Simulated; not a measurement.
System: NbH₂, space group Fm-3m (No. 225).

Starting cell:
```xyz
3
Lattice="0.0000 2.2815 2.2815 2.2815 0.0000 2.2815 2.2815 2.2815 0.0000" Properties=species:S:1:pos:R:3 pbc="T T T"
Nb    0.0000    0.0000    0.0000
H     1.1407    1.1407    1.1407
H     3.4223    3.4223    3.4223
```

Calculation: all atoms of one element of a crystal moved along a line, all else fixed, by plane-wave density functional theory with PAW datasets, free energies less that of the undisturbed cell; scalar-relativistic. Level: PBEsol, no spin polarisation.

wave cutoff 420 eV; k mesh 18×18×18; occupations Gaussian; smearing width 0.15 eV; k shift (0, 0, 0) (mesh steps); start as given; moved element H; direction (−0.5774, −0.5774, −0.5774) (Cartesian unit vector).

The points at displacement −0.15, −0.05, 0.1 and 0.2 follow from computed ones by symmetry.

What does the calculation give for the energy change and force along the direction (sum over moved atoms) against displacement? The displacement takes the values −0.200, −0.150, −0.100, −0.050, 0.000, 0.025, 0.050, 0.075, 0.100, 0.125, 0.150, 0.175, 0.200 Å.

The energy rises on both sides of the starting structure, which is therefore the lowest of these points. The energy change is 0.1810 eV/cell at displacement −0.200 Å and 0.1810 eV/cell at 0.200 Å; the lowest computed point is at displacement 0.000 Å (0.0000 eV/cell), in a single well. The force along the direction (sum over moved atoms) falls from 1.98 eV/Å at displacement −0.200 Å to −1.98 eV/Å at 0.200 Å, and changes sign near 0.000 Å. The harmonic force constant k (E = k x²/2 near the start) is 8.17 eV/Å².

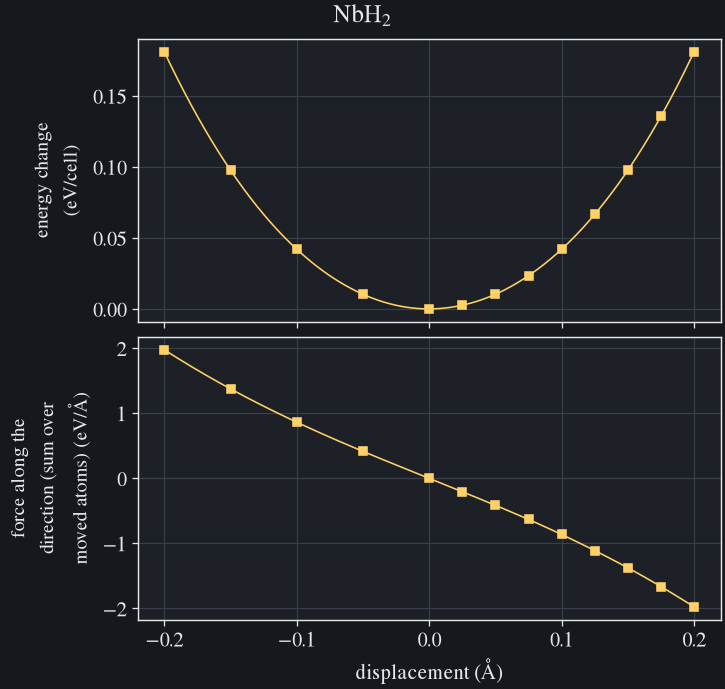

Note: reference crystal is not relaxed.

Timing: 9 of the runs behind this (PBEsol single point; inputs of 3 atoms) took 3.2 to 15 s of wall time each (median 11 s), on one thread of Arm Neoverse V2. Launch command: `dft run input.yaml --threads 1 --pin off --max-ram 2560MiB --backend cpu --events-out ev --progress --plain --runs-dir out`. The hosts were shared with other jobs. The program was a development build.
